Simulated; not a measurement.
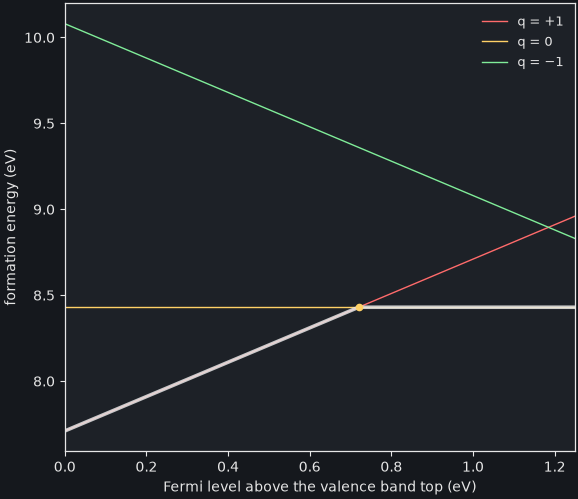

The picture above shows the formation energy of each charge state against the Fermi level for substitution (removed B, added Tl) in BP. The thick line follows the lowest charge state; the axis spans the host's computed gap.

Starting cell:
```yaml
crystal:
  lattice:
    - [0.00000, 2.27410, 2.27410]
    - [2.27410, 0.00000, 2.27410]
    - [2.27410, 2.27410, 0.00000]
  atoms:
    - { symbol: B, position: [0.00000, 0.00000, 0.00000] }
    - { symbol: P, position: [0.25000, 0.25000, 0.25000] }
```

Calculation: charge states of a point defect in a periodic supercell, each relaxed, energies over the elements' standard states with the Fermi level at the host's valence band top, point-charge and potential alignment terms added, no band filling term, levels over that top; plane waves with PAW datasets; energies extrapolated to zero smearing. Level: PBE, allowed, no spin-orbit coupling.

```csv
setting,value
host atoms in supercell,16
wave cutoff,420 eV
k mesh,3×3×3
occupations,Gaussian
smearing width,0.01 eV
k shift,"(0, 0, 0) (mesh steps)"
start displacement,0 Å
defect kind,substitution
removed element,B
added element,Tl
defect place,"(0, 0, 0) (fraction of the host cell vector)"
host gap,1.249 eV
static dielectric xx yy zz,"(9.26, 9.26, 9.26)"
```

**Where do the charge transition levels lie?**

The stable charge changes at 0.72 eV (+1/0) above the valence band top.

**Which charge is stable in p-type, intrinsic and n-type conditions?**

Of the charges run, the lowest is +1 at the valence band top, +1 at mid-gap and 0 at the conduction band bottom, 1.25 eV higher.

Keep in mind: charged cell in a neutralising background; coarse k mesh; fractional moment from partly filled bands; narrow smearing for a metal; potential alignment in doubt; small supercell; symmetry that the supercell leaves at the site kept.

The computed values:

| charge | formation energy with the Fermi level at the valence band top (eV) |
| --- | --- |
| +1 | 7.71 |
| 0 | 8.43 |
| −1 | 10.08 |

Wall time of the runs with 16 atoms in the input: PBE single point, 1.8 s on 4 threads of Arm Neoverse N1; PBE relaxation (3 runs), 4.8 to 7.4 s each on 4 threads of Intel Xeon 6975P-C (Granite Rapids). Launch command: `dft run input.yaml --threads 4 --pin off --max-ram 8192MiB --backend cpu --events-out ev --progress --plain --runs-dir out`. This isn't a like-for-like benchmark. The machines were shared with other jobs. The program was a development build.
